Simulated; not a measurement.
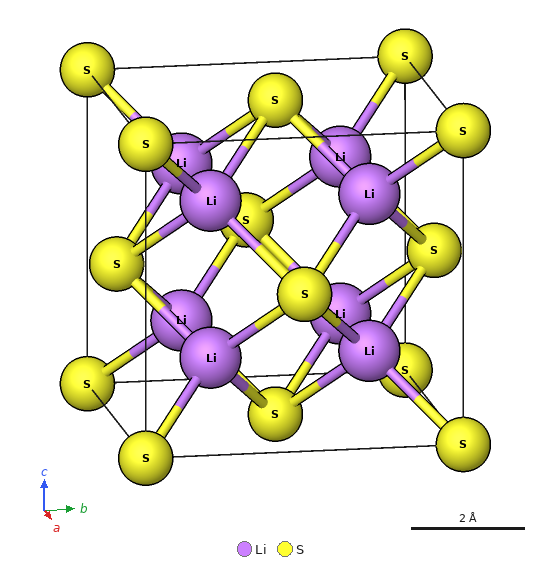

Ball-and-stick drawing of the structure, looking slightly off an axis. The conventional unit cell is outlined; an atom on or near a face, edge or corner is repeated at each equivalent position. Cell: a = 5.72 Å, b = 5.72 Å, c = 5.72 Å, α = 90.00°, β = 90.00°, γ = 90.00°.

The picture shows a structure as deposited in the Crystallography Open Database, scaled to 99.9 % of the listed volume; the geometry isn't optimised. It went into a calculation with the program.

In words:

Answer. The solid is Li₂S. The symmetry is that of Fm-3m (No. 225), on a face-centred cubic lattice. It belongs to the family called antifluorite. Cell content 8 Li, 4 S; Z = 4. The Li atoms are each bonded to four S in a tetrahedral arrangement at about 2.5 Å. S bonds to eight Li in a cubic arrangement at about 2.5 Å. The bonds build a three-dimensional framework.

Computational set-up: DFT, PAW plane waves, r2SCAN, 500 eV cutoff, k-points about 0.24 Å⁻¹ apart, cold smearing of 0.062 eV, no spin polarisation.

Classify it as metallic or gapped, with the value.

Answer. An insulator at this level, with a gap of 3.88 eV on the k-mesh.

What net charge does each kind of atom have (Bader)?

Answer. Li +0.88 e; S -1.76 e.

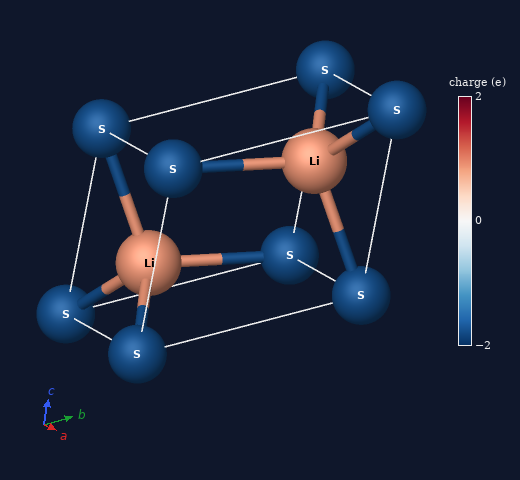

The atoms coloured by those charges. The run's cell of 3 atoms is drawn, so axes and origin can differ from the first picture.

Is this the optimised geometry for these settings?

Answer. No. All forces vanish to within 0.01 eV/Å. The pressure is -0.6 GPa, so the cell would contract.

The run behind this (3 atoms in its input) took 30 s on one thread (processor not recorded). The program was a development build.
